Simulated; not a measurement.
System: ZrGa₃, space group I4/mmm (No. 139).

Structure:
```cif
data_structure
_symmetry_space_group_name_H-M 'P 1'
_symmetry_Int_Tables_number 1
_cell_length_a 5.2749
_cell_length_b 5.2749
_cell_length_c 5.2749
_cell_angle_alpha 136.999
_cell_angle_beta 136.999
_cell_angle_gamma 62.440
_cell_volume 67.44
loop_
_atom_site_label
_atom_site_type_symbol
_atom_site_fract_x
_atom_site_fract_y
_atom_site_fract_z
_atom_site_occupancy
Zr1 Zr 0.00000 0.00000 0.00000 1
Ga1 Ga 0.50000 0.50000 0.00000 1
Ga2 Ga 0.75000 0.25000 0.50000 1
Ga3 Ga 0.25000 0.75000 0.50000 1
```

How it was computed, with an electronic-structure code: harmonic phonon frequencies at the zone centre with atoms at rest in the given cell, without the long-range term of polar modes, the three translations left out, imaginary frequencies are negative; plane waves with PAW datasets, Γ-centred k mesh. Level: PBEsol, no spin polarisation.

- wave cutoff: 420 eV
- k mesh: 14×14×14
- occupations: Fermi–Dirac
- smearing width: 0.15 eV
- pressure: 0 GPa
- phonon method: linear response

Predict the zone-centre optical phonon frequencies (the three acoustic modes are left out).

No frequency is imaginary, so the structure is stable to these displacements (zone-boundary modes weren't tested here). The highest mode lies at 248.6 cm⁻¹. The optical modes lie at 55.3, 103.2 (×2), 138.4, 166.5 (×2), 213.0, 248.6 (×2) cm⁻¹.

```csv
frequency (cm⁻¹)
55.3
103.2
103.2
138.4
166.5
166.5
213.0
248.6
248.6
```

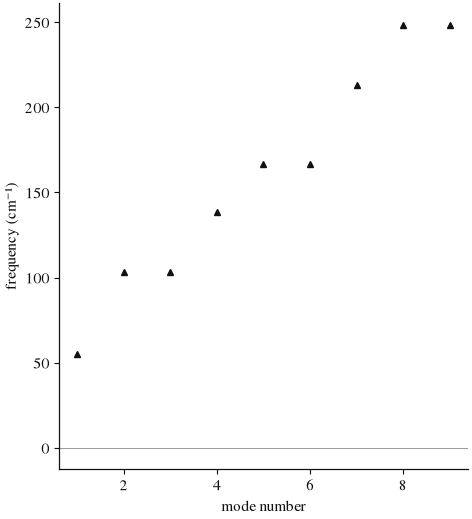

Note: metal sensitive to the k mesh.
